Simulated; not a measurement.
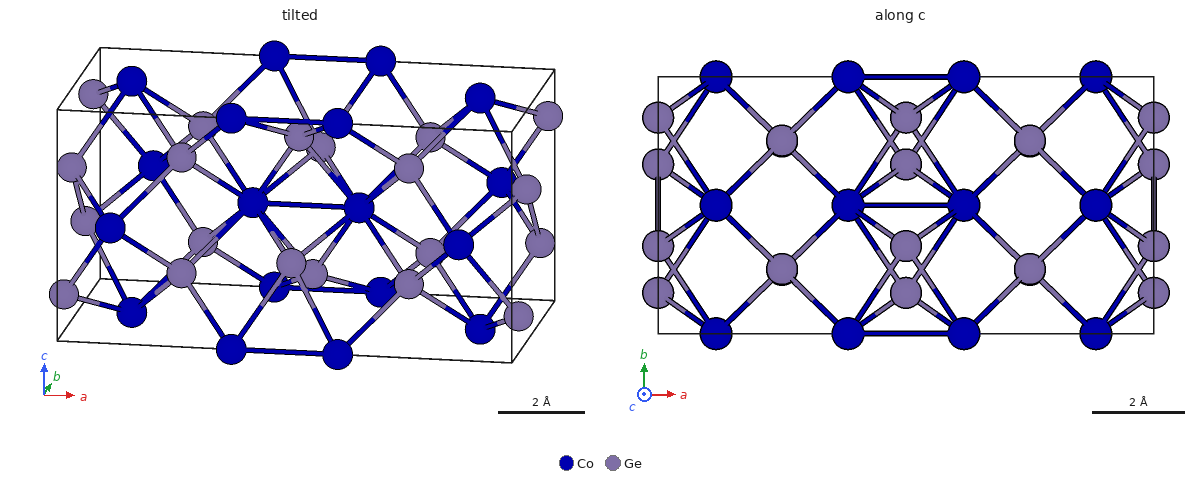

The crystal in a ball-and-stick representation, seen slightly off an axis and along the c axis. The conventional unit cell is drawn as a box.

> What ratio of elements does the structure have?

CoGe2. The cell holds 8 Co, 16 Ge, counting shared atoms by their share.

> What kind of lattice is this?

Base-centred orthorhombic.

Its origin is a structure listed in the Materials Project. Earlier steps of the study, as a rule a relaxation of our own, may have changed the cell and positions, so they can lie some per cent off the listed ones. The program was used for an electronic-structure calculation on it.

Timing: the PBEsol single point behind this took 50 s of wall time on 2 threads of Intel Xeon Platinum 8488C (Sapphire Rapids). Shared host; development build.
